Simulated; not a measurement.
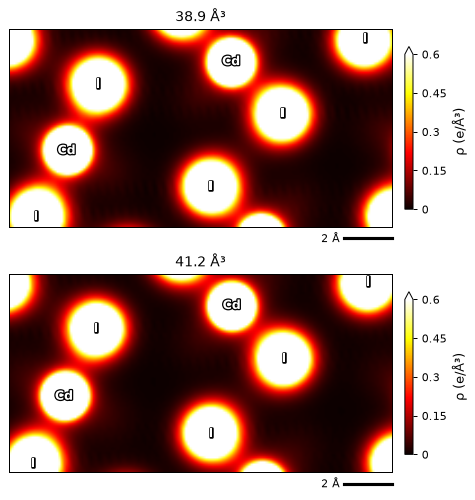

CdI₂. The valence pseudo-density of cells scaled evenly to different volumes (given per atom above each panel), on the (101̄) plane of each (indices in the axes of the cell below), at one length scale and on one colour scale.

A structure from a database of computed crystals, not necessarily the ambient phase.

Level of theory: Kohn-Sham DFT of a periodic cell, PBE, built-in PAW.

The density is the valence pseudo-density of a PAW calculation; it isn't the true density close to the nuclei.

The largest cell:

```
CELL_PARAMETERS angstrom
4.38002 0.00000 0.00000
-2.19001 1.26440 14.88628
2.19001 -3.79321 0.00000
ATOMIC_POSITIONS crystal
I 0.62756 0.88267 0.62756
I 0.20578 0.61733 0.20578
I 0.37244 0.11733 0.37244
I 0.79422 0.38267 0.79422
Cd 0.50000 0.50000 0.50000
Cd 0.00000 0.00000 0.00000
```

| volume (Å³/atom) | Cd–I contact in the plane (Å) | ρ at its midpoint (e/Å³) | pressure (GPa) | gap on the mesh (eV) | 
| --- | --- | --- | --- | --- |
| 38.89 | 3.014 | 0.250 | 0.6 | 2.44 | 
| 40.44 | 3.054 | ? | ? | ? | 
| 41.22 | 3.073 | 0.230 | −0.9 | 2.30 | 

What values belong in the row with question marks?

Answer. Over the known rows ln ρ falls by 1.41 per Å of Cd–I distance (the line through the two), which gives 0.236 e/Å³ at 3.054 Å; the calculation gives 0.237 e/Å³. For the pressure, a straight line in volume between the neighbouring rows gives −0.4 GPa; the calculation gives −0.4. For the gap on the mesh, a straight line in volume between the neighbouring rows gives 2.35 eV; the calculation gives 2.36.

Time and hardware: 3 timed runs behind this (PBE single point; inputs of 6 atoms) needed 18 s of wall time each, on 2 threads of Intel Xeon at 2.6 GHz (Ice Lake). Launch command: `dft run input.yaml --threads 2 --pin off --max-ram 5120MiB --backend cpu --events-out ev --progress --plain --runs-dir out`. The hosts were shared, so the times are rough. The program was a development build.
